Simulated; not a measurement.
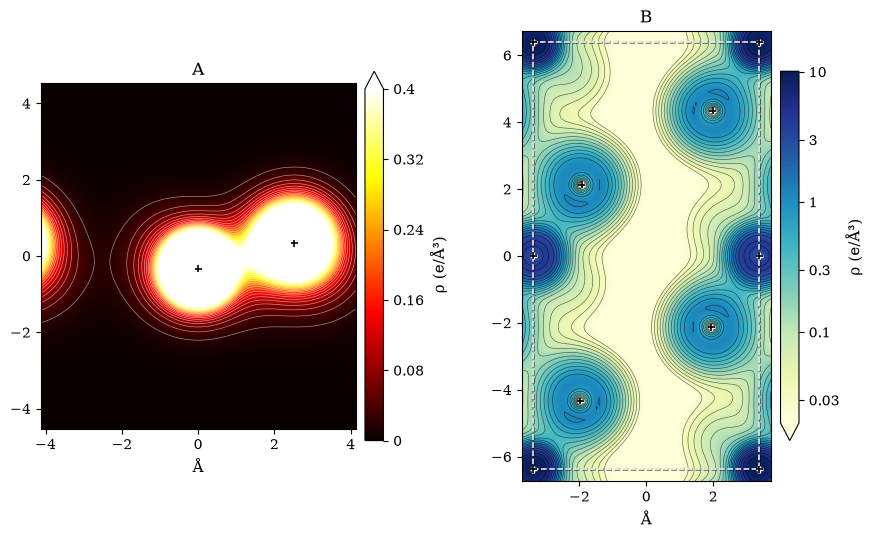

The valence electron density of 2 systems, each on a plane through atoms (crosses mark nuclei in the plane).

Computed with DFT PBE, scalar-relativistic, plane waves, PAW.

System 1: InAs (slab), the (110) plane of the calculation cell, a cut from vacuum to vacuum. 

```
In As
1.0
     4.35975    0.00000    0.00000
    -2.17988    3.77566    0.00000
     0.00000    0.00000   24.87950
In As
1 1
Direct
  0.33333 0.66667 0.35929
  0.66667 0.33333 0.38589
```

System 2: Zr₃TiS₈ (cell with a defect), the (011) plane of the calculation cell. The program warned that a starting moment wasn't kept; spin-polarised, but the moments vanished.

```cif
data_structure
_symmetry_space_group_name_H-M 'P 1'
_symmetry_Int_Tables_number 1
_cell_length_a 6.7579
_cell_length_b 7.3704
_cell_length_c 7.3704
_cell_angle_alpha 120.000
_cell_angle_beta 90.000
_cell_angle_gamma 90.000
_cell_volume 317.93
loop_
_atom_site_label
_atom_site_type_symbol
_atom_site_fract_x
_atom_site_fract_y
_atom_site_fract_z
_atom_site_occupancy
Ti1 Ti 0.00000 0.50000 0.00000 1
Zr1 Zr 0.00000 0.50000 0.50000 1
Zr2 Zr 0.00000 0.00000 0.00000 1
Zr3 Zr 0.00000 0.00000 0.50000 1
S1 S 0.79318 0.33967 0.16033 1
S2 S 0.79318 0.33967 0.67935 1
S3 S 0.79318 0.82065 0.16033 1
S4 S 0.78657 0.83333 0.66667 1
S5 S 0.20682 0.17935 0.83967 1
S6 S 0.21343 0.16667 0.33333 1
S7 S 0.20682 0.66033 0.83967 1
S8 S 0.20682 0.66033 0.32065 1
```

Question: Which map belongs to which system?

Answer: Panel A is system 1, InAs: the plane holds In and As. In–As (2.60 Å): the density is about 0.42 e/Å³ at the midpoint. Panel B is system 2, Zr₃TiS₈: the plane holds Ti, Zr and S. Ti–S (2.48 Å): the density is about 0.44 e/Å³ at the midpoint.

Wall times: PBE cell relaxation (2 atoms), 2.2 s on 4 threads of AMD EPYC 9R45 (Zen 5); PBE relaxation (12 atoms), 12 s on 4 threads of Arm Neoverse N1. Launch command of the longer: `dft run input.yaml --threads 4 --pin off --max-ram 8192MiB --backend cpu --events-out ev --progress --plain --runs-dir out`. The times give a sense of scale, and aren't a controlled comparison. The hosts were shared, and the program was a development build.
